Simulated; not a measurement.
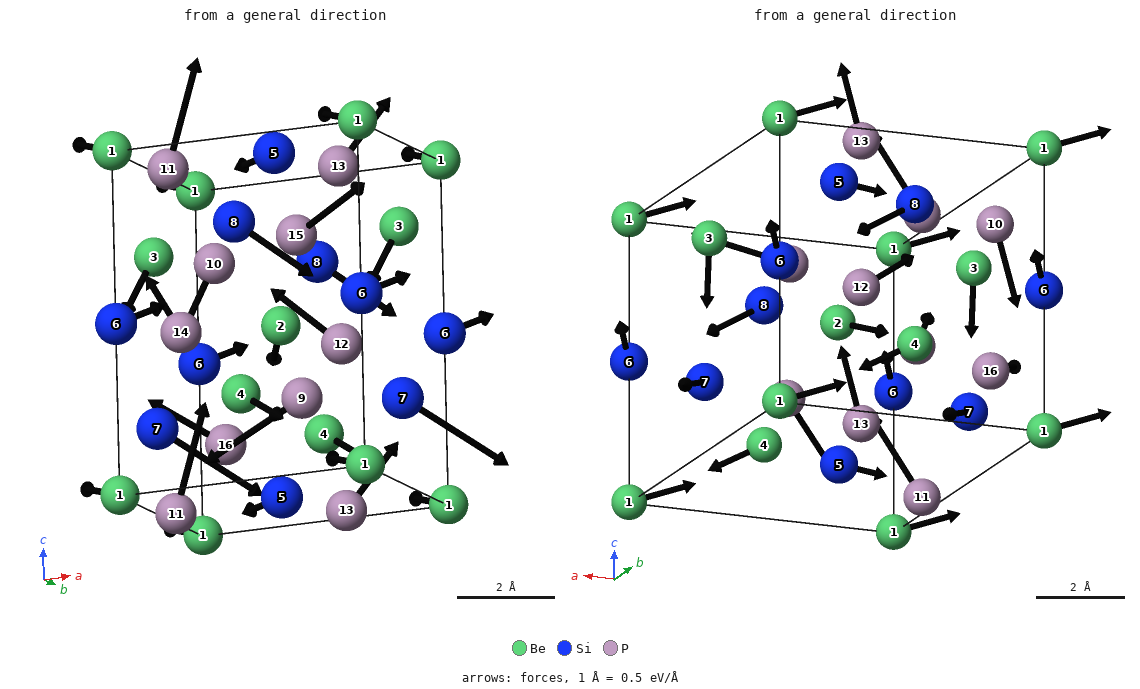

The structure above is drawn in spheres-only style and viewed from two general directions. The simulation cell is outlined; an atom on or near a face, edge or corner is repeated at each equivalent position. The arrows are the computed forces on the atoms.

System: BeSiP2. The numbers come from an electronic-structure code, DFT PBE, scalar-relativistic, plane waves, PAW, using plane waves up to 420 eV, 6×6×4 k-points, Fermi-Dirac smearing of 0.02 eV, no spin polarisation.

Question: Do the forces show a relaxed structure?

Answer: No. The atoms still feel forces of up to about 1.2 eV/Å, far above a usual threshold of 0.01 to 0.03 eV/Å.

The structure comes from a structure listed in the Materials Project. Later steps of the study changed the cell or its atoms. A calculation with the program used it as input.

Time and hardware: the PBE single point behind this (16 atoms in its input) took 21 s on 4 threads (processor not recorded). The program was a development build.
